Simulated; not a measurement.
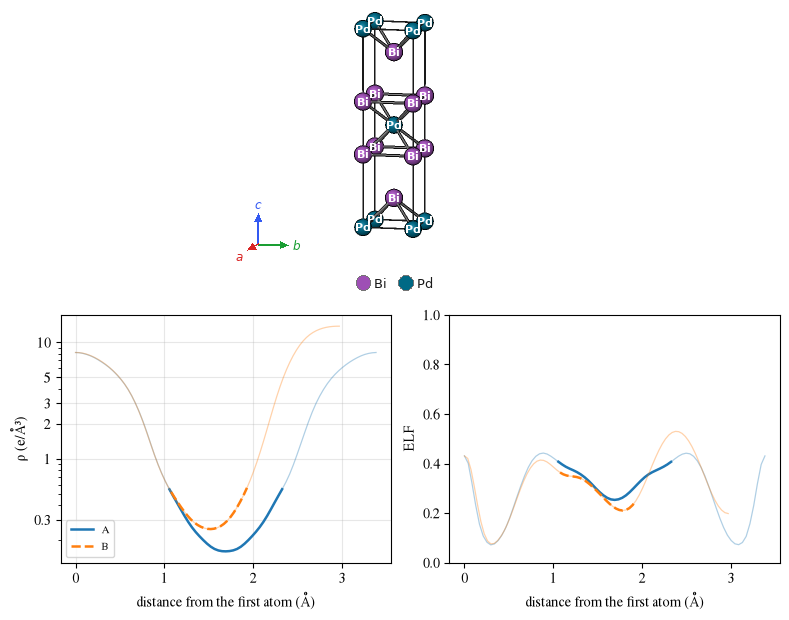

Figure 1: Bi2Pd. Valence pseudo-density and ELF along straight lines between neighbouring atoms. Thin, pale parts lie inside the atomic spheres. The structure is drawn too.

Space group I4/mmm.

Method: DFT r2SCAN, scalar-relativistic, plane waves, PAW.

In a PAW calculation such maps are meaningful between the atoms, not at the nuclei.

**Which curve belongs to which contact (Bi–Bi and Bi–Pd)? The first atom named is at distance zero.**

Curve A: Bi–Bi (3.38 Å): the density is about 0.16 e/Å³ at the midpoint; the ELF is about 0.25 at the midpoint; no localised pair shows between them. Curve B: Bi–Pd (2.97 Å): ρ at the midpoint is about 0.25 e/Å³; the ELF is about 0.30 at the midpoint: no localised pair shows between them.

A run of the r2SCAN cell relaxation behind this (3 atoms in its input) took 9 min on 2 threads of AMD EPYC 7R43 (Zen 3), with a peak memory of 1.4 GiB. The host was shared, so the time is rough. The program was a development build.
